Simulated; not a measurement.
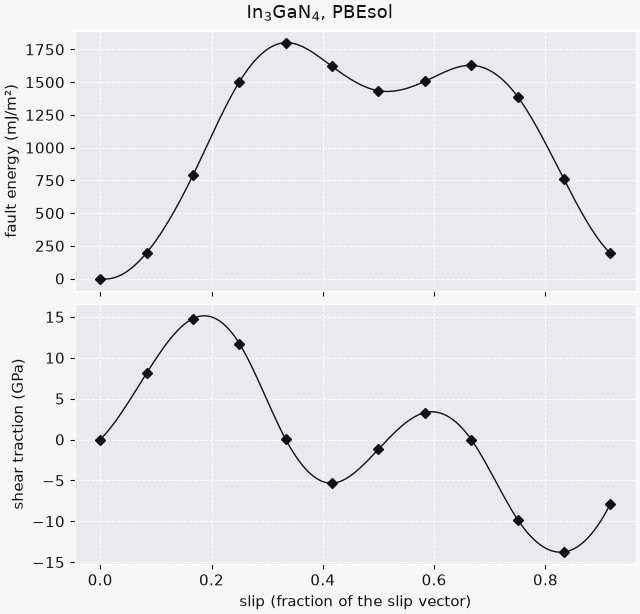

The figure shows the fault energy and shear traction against slip for In₃GaN₄, space group P3m1 (No. 156).

Starting cell:
```
CELL_PARAMETERS angstrom
-3.44675 0.00000 0.00000
-1.72337 -2.98497 0.00000
0.00000 0.00000 11.23484
ATOMIC_POSITIONS crystal
In 0.00000 0.00000 0.35639
In 0.33333 0.33333 0.61570
In 0.33333 0.33333 0.09688
Ga 0.00000 0.00000 0.85393
N 0.00000 0.00000 0.68215
N 0.00000 0.00000 0.16486
N 0.33333 0.33333 0.90315
N 0.33333 0.33333 0.42414
```

Calculation: rigid slide of a crystal across a plane by tilting cell vector c, one fault a cell, unrelaxed, by plane-wave density functional theory with PAW datasets, free energies less that of the undisturbed cell; scalar-relativistic. Level: PBEsol, no spin polarisation.

- wave cutoff: 420 eV
- k mesh: 13×13×4
- occupations: Gaussian
- smearing width: 0.15 eV
- k shift: (0, 0, 0) (mesh steps)
- start: relaxed
- height of the cut: 0 (fraction of cell vector c)
- slip vector: (1, 1) (multiples of cell vectors a and b)

How high is the barrier to slip, and is there a metastable fault?

The highest fault energy among the points, a lower bound to the barrier to rigid slip along this vector, is 1800 mJ/m² at slip 0.333; a local minimum of 1430 mJ/m² at slip 0.5 lies on this line, which needn't make it a metastable fault.

What does the shear traction do across the range?

It goes from 0.00 GPa at slip 0.0000 to −7.87 GPa at 0.9167, not monotonically, with a high of 14.80 GPa at 0.1667 and a low of −13.76 GPa at 0.8333.

The computed values:

```
slip (fraction of the slip vector)  fault energy (mJ/m²)  shear traction (GPa)
                            0.0000                   0.0                  0.00
                            0.0833                 196.6                  8.11
                            0.1667                 789.9                 14.80
                            0.2500                1502.1                 11.74
                            0.3333                1801.6                  0.01
                            0.4167                1619.4                 -5.34
                            0.5000                1434.2                 -1.18
                            0.5833                1505.9                  3.29
                            0.6667                1628.1                  0.00
                            0.7500                1389.3                 -9.79
                            0.8333                 757.5                -13.76
                            0.9167                 192.4                 -7.87
```

Run times: 12 of the runs behind this (PBEsol single point; inputs of 8 atoms) took 15 to 69 s of wall time each (median 40 s), on 2 threads of virtual AMD Turin (Zen 5). Launch command: `dft run input.yaml --threads 2 --pin off --max-ram 5120MiB --backend cpu --events-out ev --progress --plain --runs-dir out`. The hosts were shared with other jobs. The program was a development build.
